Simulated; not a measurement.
Run report: C8H, single-point calculation

System: C8H (slab, 9 atoms in the cell).
Method: DFT, PBE, dispersion d3bj, plane waves, PAW, no spin polarisation.

The structure derives from a Materials Project entry. Figures and captions count atoms from 1; the log counts them from 0 in places.

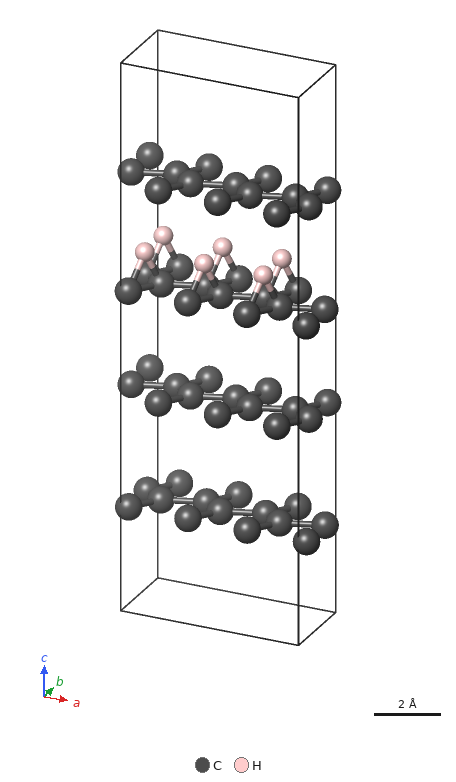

**Figure 1.** The structure as given in the input (ball-and-stick view of the 3 × 2 repeat of the cell, with the vacuum cut short, seen slightly off an axis). An atom can appear more than once, as a periodic image. Near neighbours in the periodic cell (some may lie outside the picture): C has 3 C at 1.42 Å; C has 3 C at 1.41 to 1.45 Å and 1 H at 1.31 Å; H has 2 C at 1.31 Å.

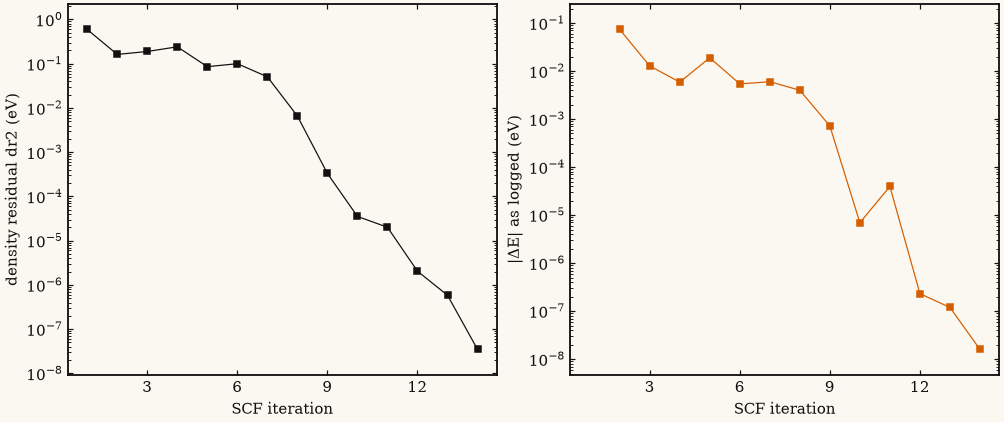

**Figure 2.** Convergence of the self-consistent field: density residual dr2 and size of the energy change against the SCF iteration. The residual falls almost steadily, with no more than small rises.

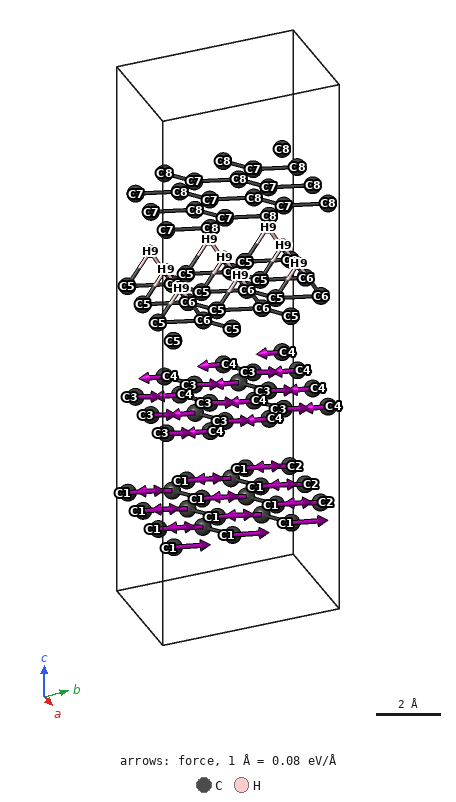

**Figure 3.** Forces on the atoms as pink arrows (ball-and-stick view of the 3 × 3 repeat of the cell, with the vacuum cut short, seen slightly off an axis; atoms are numbered from 1 in the order of the input). The largest act on C1, C2 (0.10 eV/Å); C3, C4 (0.07 eV/Å). The geometry is not a stationary point of this energy.

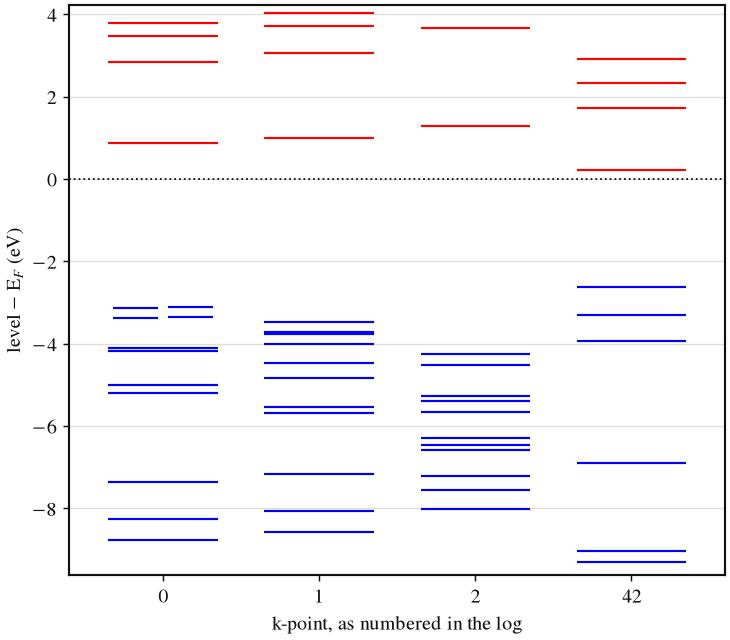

**Figure 4.** Kohn–Sham levels near the Fermi level (dotted) at the few k-points that the log prints; levels within 0.02 eV of each other stand side by side. The system is metallic on the full mesh.

The input and output of the run follow.

## The input
```yaml
crystal:
  lattice:
    - [2.4655379958, 0.0, 0.0]
    - [-1.2327689979, 2.1341461202, 0.0]
    - [0.0, 0.0, 29.1985170553]
  atoms:
    - { symbol: C, position: [0.0833101793, 0.1666203587, 0.2911106747] }
    - { symbol: C, position: [0.4166898206, 0.8333796413, 0.2911106747] }
    - { symbol: C, position: [0.5833101794, 0.1666203587, 0.4075389574] }
    - { symbol: C, position: [0.9166898206, 0.8333796413, 0.4075389574] }
    - { symbol: C, position: [0.0798416866, 0.1596833732, 0.5203122065] }
    - { symbol: C, position: [0.4201583134, 0.8403166268, 0.5203122065] }
    - { symbol: C, position: [0.5835787568, 0.1671575136, 0.6330846713] }
    - { symbol: C, position: [0.9164212432, 0.8328424864, 0.6330846713] }
    - { symbol: H, position: [0.25, 0.5, 0.5578392208] }
basis:
  ecutwfc: 420
kpoints:
  mp_grid: { grid: [12, 12, 1] }
hamiltonian:
  xc: pbe
  dispersion: d3bj
scf:
  occupations: { method: gaussian, width: 0.1 }
  n_extra_bands: 16
output:
  forces: true
  eigenvalues: true
efield:
  axis: 3
  dipole_correction: true
  ramp_width: 0.04
```

Command:
```bash
dft run input.yaml --threads 2 --pin off --max-ram 5120MiB --backend cpu --events-out ev --progress --plain --runs-dir out
```

## Output
```
scf.n_extra_bands = 16 over 17 filled bands (N_el = 33.0): the run solves 33 bands
Engine: dft, x86_64-unknown-linux-gnu
Pseudopotentials: kind: paw
Pseudopotential: C, paw, valence charge 4, recommended cutoff 420 eV (normal), C.paw
Pseudopotential: H, paw, valence charge 1, recommended cutoff 420 eV (normal), H.paw
Functional definition: PBE
  parameter kappa = 0.804
  parameter beta = 0.06672455060314922
  exchange = pbe_x(kappa = kappa, mu = beta*pi^2/3)
  correlation = pbe_c(beta = beta)
Crystal: 9 atoms, lattice volume = 153.637 Å³
Basis set: ecut = 420 eV, 2887 PW (Γ), exchange–correlation on 36×36×400 points (8 copies of the dense FFT grid, shifted against one another)
Bands: 33, of which v1, the nominal top of the filled ones, is band 17 counted from 1 (16 counted from 0)
Symmetry: 4 space group operations
Space group: Cmm2 (ITA 35), of the structure as read, at distance tolerance 5.4e-5 Å
k-points: 43 of 144
Non-local potential: C, projectors of the file, l = 0: 2, l = 1: 2, l = 2: 1
Non-local potential: H, projectors of the file, l = 0: 2, l = 1: 1
PAW form: soft (Blöchl's): semilocal exchange-correlation on the pseudo side does not see the compensation charge
PAW one-centre angular grid: C, 110 points (default); XC on 64 Gauss nodes
PAW one-centre angular grid: H, 110 points (default); XC on 64 Gauss nodes
Initial density: superposition of atomic densities (neutral atoms: chi_scale 0, normalization atom), corrected by the library's trained network
Initial wavefunctions: pseudopotential atomic-orbital guess
Functional: x = pbe(κ = 0.804, μ = 0.2195149727645171), c = pbe(β = 0.06672455060314922)
SCF iter   1: F=—  HF=-2022.255350 eV  |F-HF|=—  |Δ(HF+E_count)|=         —  Δρ=8.67e-3  dr2=5.94e-1  ethr=1.77e-3  p=-0.022 e·Å  D=-2.62e-2 V/Å  ΔV_dip=0.77 eV  dr2_dipole=1.97e-1  V_vac-E_F(+/−)=4.87/4.10 eV  ⟨swp⟩=6.8  Hψ=7315  notcnv=0  defer=136
efield: sawtooth ramp at fractional position 0.9421 (placed from the atoms, in the widest stretch of the axis that holds none; the zero of the levels goes with the place), width 0.0400; the density the first Hamiltonian is built on has a dipole p = -0.022 e·Å; the dipole correction subtracts the counter field D = -2.62e-2 V/Å, which shifts the + side's vacuum level by +0.77 eV against the − side's; the planar-averaged density in the ramp window peaks in size at 1.1e-5 e/Å³
preconditioner: auto → LDOS  [metal: Δε(μ)=0.099 eV  Ē_g=17.462 eV  σ=0.100 eV  W_gap=0.43  n_scr=18 (ndim 8)  ℏωp=17.2 eV  f_vac=0.537  D(μ)=0.32/eV (n_scr^D=4)  β→1.0]
SCF iter   2: F=—  HF=-2022.181903 eV  |F-HF|=—  |Δ(HF+E_count)|=   7.34e-2  Δρ=4.95e-3  dr2=1.62e-1  ethr=1.77e-3  p=0.036 e·Å  D=4.19e-2 V/Å  ΔV_dip=-1.22 eV  dr2_dipole=3.16e-2  V_vac-E_F(+/−)=3.11/4.33 eV  ⟨swp⟩=2.5  Hψ=2346  notcnv=0  defer=422
SCF iter   3: F=—  HF=-2022.169064 eV  |F-HF|=—  |Δ(HF+E_count)|=   1.28e-2  Δρ=2.63e-3  dr2=1.89e-1  ethr=4.91e-4  p=0.010 e·Å  D=1.13e-2 V/Å  ΔV_dip=-0.33 eV  dr2_dipole=9.42e-2  V_vac-E_F(+/−)=3.34/3.67 eV  ⟨swp⟩=2.2  Hψ=2168  notcnv=0  defer=434
SCF iter   4: F=—  HF=-2022.174920 eV  |F-HF|=—  |Δ(HF+E_count)|=   5.86e-3  Δρ=3.09e-3  dr2=2.41e-1  ethr=4.91e-4  p=0.054 e·Å  D=6.39e-2 V/Å  ΔV_dip=-1.87 eV  dr2_dipole=1.35e-1  V_vac-E_F(+/−)=3.12/4.99 eV  ⟨swp⟩=2.0  Hψ=1929  notcnv=0  defer=427
SCF iter   5: F=—  HF=-2022.156019 eV  |F-HF|=—  |Δ(HF+E_count)|=   1.89e-2  Δρ=1.58e-3  dr2=8.57e-2  ethr=4.91e-4  p=0.039 e·Å  D=4.57e-2 V/Å  ΔV_dip=-1.33 eV  dr2_dipole=5.13e-2  V_vac-E_F(+/−)=3.15/4.48 eV  ⟨swp⟩=1.1  Hψ=1770  notcnv=0  defer=419
SCF iter   6: F=—  HF=-2022.161409 eV  |F-HF|=—  |Δ(HF+E_count)|=   5.39e-3  Δρ=2.24e-3  dr2=1.00e-1  ethr=2.60e-4  p=0.019 e·Å  D=2.23e-2 V/Å  ΔV_dip=-0.65 eV  dr2_dipole=9.75e-3  V_vac-E_F(+/−)=3.14/3.79 eV  ⟨swp⟩=2.1  Hψ=1126  notcnv=0  defer=419
SCF iter   7: F=—  HF=-2022.155417 eV  |F-HF|=—  |Δ(HF+E_count)|=   5.99e-3  Δρ=1.12e-3  dr2=5.06e-2  ethr=2.60e-4  p=0.020 e·Å  D=2.33e-2 V/Å  ΔV_dip=-0.68 eV  dr2_dipole=2.21e-2  V_vac-E_F(+/−)=3.20/3.88 eV  ⟨swp⟩=1.2  Hψ=1773  notcnv=0  defer=417
SCF iter   8: F=—  HF=-2022.151439 eV  |F-HF|=—  |Δ(HF+E_count)|=   3.98e-3  Δρ=5.26e-4  dr2=6.57e-3  ethr=1.53e-4  p=0.026 e·Å  D=3.06e-2 V/Å  ΔV_dip=-0.89 eV  dr2_dipole=1.64e-3  V_vac-E_F(+/−)=3.19/4.08 eV  ⟨swp⟩=1.1  Hψ=968  notcnv=0  defer=417
SCF iter   9: F=—  HF=-2022.150722 eV  |F-HF|=—  |Δ(HF+E_count)|=   7.17e-4  Δρ=1.43e-4  dr2=3.30e-4  ethr=1.99e-5  p=0.029 e·Å  D=3.36e-2 V/Å  ΔV_dip=-0.98 eV  dr2_dipole=1.19e-4  V_vac-E_F(+/−)=3.20/4.18 eV  ⟨swp⟩=1.2  Hψ=1339  notcnv=0  defer=416
SCF iter  10: F=—  HF=-2022.150715 eV  |F-HF|=—  |Δ(HF+E_count)|=   6.94e-6  Δρ=7.20e-5  dr2=3.53e-5  ethr=1.00e-6  p=0.028 e·Å  D=3.35e-2 V/Å  ΔV_dip=-0.98 eV  dr2_dipole=8.72e-6  V_vac-E_F(+/−)=3.20/4.18 eV  ⟨swp⟩=1.8  Hψ=1469  notcnv=0  defer=420
SCF iter  11: F=—  HF=-2022.150676 eV  |F-HF|=—  |Δ(HF+E_count)|=   3.94e-5  Δρ=3.61e-5  dr2=2.01e-5  ethr=1.07e-7  p=0.029 e·Å  D=3.40e-2 V/Å  ΔV_dip=-0.99 eV  dr2_dipole=7.92e-6  V_vac-E_F(+/−)=3.20/4.19 eV  ⟨swp⟩=2.0  Hψ=1268  notcnv=0  defer=420
SCF iter  12: F=—  HF=-2022.150675 eV  |F-HF|=—  |Δ(HF+E_count)|=   2.31e-7  Δρ=1.16e-5  dr2=2.04e-6  ethr=6.08e-8  p=0.029 e·Å  D=3.39e-2 V/Å  ΔV_dip=-0.99 eV  dr2_dipole=8.58e-7  V_vac-E_F(+/−)=3.20/4.19 eV  ⟨swp⟩=1.3  Hψ=964  notcnv=0  defer=420
SCF iter  13: F=—  HF=-2022.150675 eV  |F-HF|=—  |Δ(HF+E_count)|=   1.19e-7  Δρ=4.98e-6  dr2=5.83e-7  ethr=6.19e-9  p=0.029 e·Å  D=3.38e-2 V/Å  ΔV_dip=-0.99 eV  dr2_dipole=2.65e-7  V_vac-E_F(+/−)=3.20/4.19 eV  ⟨swp⟩=2.0  Hψ=1138  notcnv=0  defer=420
SCF iter  14: F=-2022.150675 eV  HF=-2022.150675 eV  |F-HF|=2.70e-8  |Δ(HF+E_count)|=   1.59e-8  Δρ=1.75e-6  dr2=3.48e-8  ethr=3.03e-10  p=0.029 e·Å  D=3.38e-2 V/Å  ΔV_dip=-0.99 eV  dr2_dipole=1.49e-8  V_vac-E_F(+/−)=3.20/4.19 eV  ⟨swp⟩=15.9  Hψ=9913  notcnv=0
SCF 1 converged in 14 iterations: F = -2022.150675 eV  dr2 = 3.48e-8
  greatest PAW one-centre occupation: 0.672 electrons in one spin orbital (limit 2), on the C atom at site 1 (counted from 0), in its partial waves of l = 0
SCF converged after 14 iterations
Free energy (F): -2022.150675 eV
Harris-Foulkes:  -2022.150675 eV  (|F-HF|=2.70e-8)
Internal energy: -2022.144834 eV  (E = F + TS)
E sigma→0 (E₀):  -2022.147755 eV
Entropy (-TS):   -0.005842 eV (-0.649 meV/atom)
Fermi energy:    1.734214 eV
Dipole field:    D = 0.033602 V/Å  (p = 0.028530 e·Å, saw-weighted, corrected)
Work function:   Φ+ = 3.2047 eV   Φ− = 4.1858 eV
Levels:          The Fermi level and band energies are counted from a zero that moves with the ramp; work functions are not
--- Per-component energies (eV) ---
  E_band       = -272.135610
  E_kinetic    = 748.306668
  E_local      = -29743.656129  (includes V_loc(G=0)·N_el)
  E_nonlocal   = 220.075061
  E_hartree    = 14524.255141
  E_xc         = -394.880987
  E_vxc        = -489.692208  (∫ρ·V_xc dr)
  E_paw        = -795.642834  (= ΣΔE_a)
  E_vpaw       = -55.543985  (= ΣTr[D̂ρ^β])
  E_aug_tail   = -0.001054  (compensation charges beyond the density's cutoff)
  E_efield     = 0.000479  (sawtooth field / dipole correction)
  E_vefield    = -0.121670  (∫n·V_field dr)
  E_ewald      = 13420.561698
  E_disp       = -1.162878  (pairwise vdW)
  E_smearing   = -0.005842  (= −TS)
  E_closure    = 0.000000  (closes the sum)
  Σ components = -2022.150675   (vs F -2022.150675, Δ=0.00e0)
--- Forces (eV/Å), atoms counted from 1 ---
  atom   1  C      0.00000000     0.09593118     0.00212472
  atom   2  C      0.00000000    -0.09593118     0.00212472
  atom   3  C      0.00000000     0.06827873    -0.00261242
  atom   4  C      0.00000000    -0.06827873    -0.00261242
  atom   5  C      0.00000000    -0.00054089     0.00007790
  atom   6  C      0.00000000     0.00054089     0.00007790
  atom   7  C      0.00000000    -0.00049582     0.00026080
  atom   8  C      0.00000000     0.00049582     0.00026080
  atom   9  H      0.00000000     0.00000000     0.00053245
  max |Σ_I F_I| component: 2.34e-4 eV/Å
--- Band table (eV; the first three rows and the last of 43) ---
  k-point 0: bands = ["-20.5138", "-18.9458", "-18.1554", "-17.8583", "-10.1453", "-7.0265", "-6.5282", "-5.6196", "-3.4715", "-3.2705", "-2.4386", "-2.3822", "-1.6398", "-1.6295", "-1.3877", "-1.3761", "2.6109", "4.5821", "5.2136", "5.5309", "6.3748", "7.1869", "7.4560", "7.5637", "8.3650", "8.7874", "8.8971", "8.9742", "9.5401", "9.7356", "9.7359", "9.9961", "9.9981"]
  k-point 1: bands = ["-20.3451", "-18.7815", "-17.9909", "-17.6945", "-9.9651", "-6.8329", "-6.3337", "-5.4291", "-3.9439", "-3.7961", "-3.0897", "-2.7263", "-2.2826", "-2.0283", "-1.9798", "-1.7273", "2.7345", "4.7899", "5.4353", "5.7520", "6.5961", "7.3836", "7.6331", "7.7901", "8.8991", "9.0475", "9.0492", "9.5853", "9.5960", "9.7553", "9.8147", "10.0717", "10.4307"]
  k-point 2: bands = ["-19.8409", "-18.2900", "-17.4990", "-17.2048", "-9.4613", "-6.2903", "-5.8272", "-5.4889", "-4.8364", "-4.7288", "-4.5630", "-3.9251", "-3.6683", "-3.5303", "-2.7761", "-2.5227", "3.0214", "5.3938", "6.0979", "6.4015", "7.2525", "7.5541", "7.9364", "8.2884", "8.3424", "8.9768", "9.6171", "9.8023", "9.9323", "9.9798", "10.3746", "10.7503", "10.8685"]
  k-point 42: bands = ["-16.3187", "-14.6542", "-13.8630", "-13.5831", "-10.7790", "-10.0424", "-9.9139", "-9.1433", "-8.8778", "-8.3828", "-7.5700", "-7.3060", "-5.1626", "-2.1940", "-1.5775", "-0.8817", "1.9536", "3.4573", "4.0577", "4.6454", "6.2580", "9.1531", "10.5854", "11.0228", "11.5790", "11.5804", "11.7996", "12.4519", "12.6625", "12.9437", "12.9583", "13.2271", "13.2382"]
```

## Results in brief

| quantity | value |
| --- | --- |
| outcome | converged |
| electrons treated | 33 |
| free energy | −2022.1507 eV |
| Fermi energy | 1.734 eV |
| gap on the k-point mesh | none (metallic) |
| largest force (length of the vector) | 0.096 eV/Å |
| hardware | 2 threads of Intel Xeon @ 2.50GHz (Skylake/Cascade Lake), 189 GiB of memory available, shared host |
| wall time | 20 s (CPU time 38 s) |
| peak memory | 0.48 GiB |

Settings noted for this run: scf.n_extra_bands set to 16.
